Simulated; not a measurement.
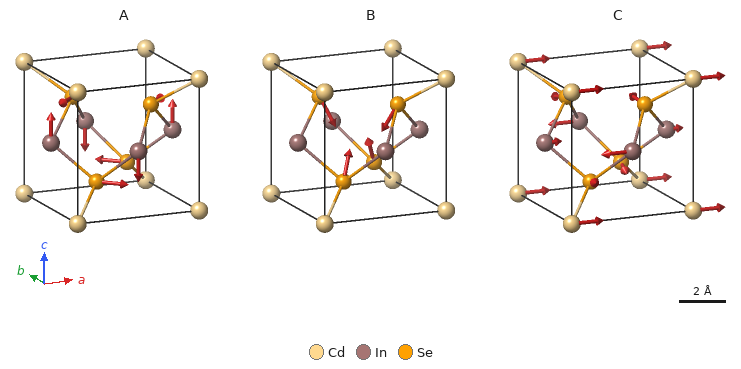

Modes of a crystal of CdIn$_{2}$Se$_{4}$, space group P-42m (No. 111), at the zone centre (one member of each degenerate set). Displacements are drawn as red arrows; their common scale and sign are arbitrary. The picture is a ball-and-stick view of the cell of the calculation, seen slightly off an axis.

The calculation used an electronic-structure code, DFT PBEsol, scalar-relativistic, plane waves, PAW.

Frequencies are those without the non-analytic (LO–TO) term.

Give the symmetry species and the selection rules of each.

A is A₂, silent by symmetry (neither infrared- nor Raman-active) (204 cm⁻¹). B is A₁, Raman-active by symmetry (180 cm⁻¹). C is E, infrared- and Raman-active by symmetry (174 cm⁻¹).

Run time: the PBEsol phonon run behind this took 6.2 min of wall time on 2 threads of Arm Neoverse V2, with a peak memory of 1.3 GiB. The host was shared, and the program was a development build.
